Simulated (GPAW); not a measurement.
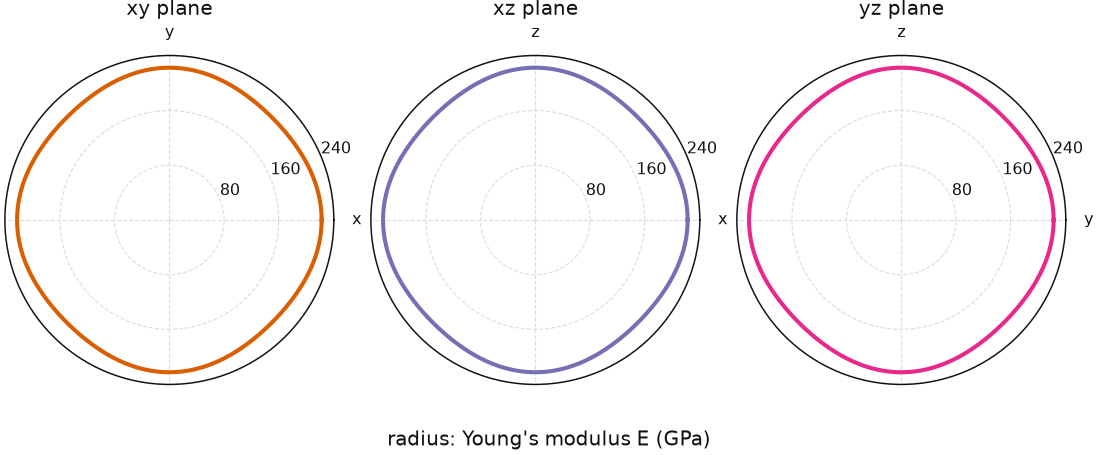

The picture above shows the Young's modulus as a function of direction in the xy, xz and yz planes for MgO₂, space group Pa-3 (No. 205).

Starting cell:
```xyz
12
Lattice="4.8284 0.0000 0.0000 0.0000 4.8284 0.0000 0.0000 0.0000 4.8284" Properties=species:S:1:pos:R:3 pbc="T T T"
Mg    0.0000    0.0000    0.0000
Mg    2.4142    0.0000    2.4142
Mg    2.4142    2.4142    0.0000
Mg    0.0000    2.4142    2.4142
O     2.8415    4.4010    0.4274
O     4.4010    0.4274    2.8415
O     0.4274    2.8415    4.4010
O     1.9868    1.9868    1.9868
O     2.8415    2.8415    2.8415
O     4.4010    1.9868    0.4274
O     0.4274    4.4010    1.9868
O     1.9868    0.4274    4.4010
```

Method: PAW DFT in plane waves, on a grid or in atomic orbitals, no spin polarisation; elastic constants in Voigt order on the axes of the given cell (GPAW 26.7.0). Level: PBEsol with D3.

- k mesh: 4×4×4
- occupations: Fermi–Dirac
- smearing width: 0.05 eV
- potentials: PAW data sets made by gpaw setup for the functional
- wave cutoff: 800 eV
- read at: relaxed cell
- program settings: basis pw, grid held yes

The cell shown is the relaxed one, at which the result was read.

Question: Between which limits does E lie over all directions?

Answer: Over all directions E runs from 209 to 223 GPa, a ratio of 1.07, so the solid is nearly isotropic.

Question: What is E along the Cartesian axes and along their diagonal?

Answer: E is 223 GPa along x, y and z alike, and 209 GPa along the body diagonal x + y + z.

The PBEsol+D3 elastic-constant run behind this (12 atoms in its input) took 65 min of wall time on one thread of Arm Neoverse V2. The host was shared with other jobs, which can slow a run.
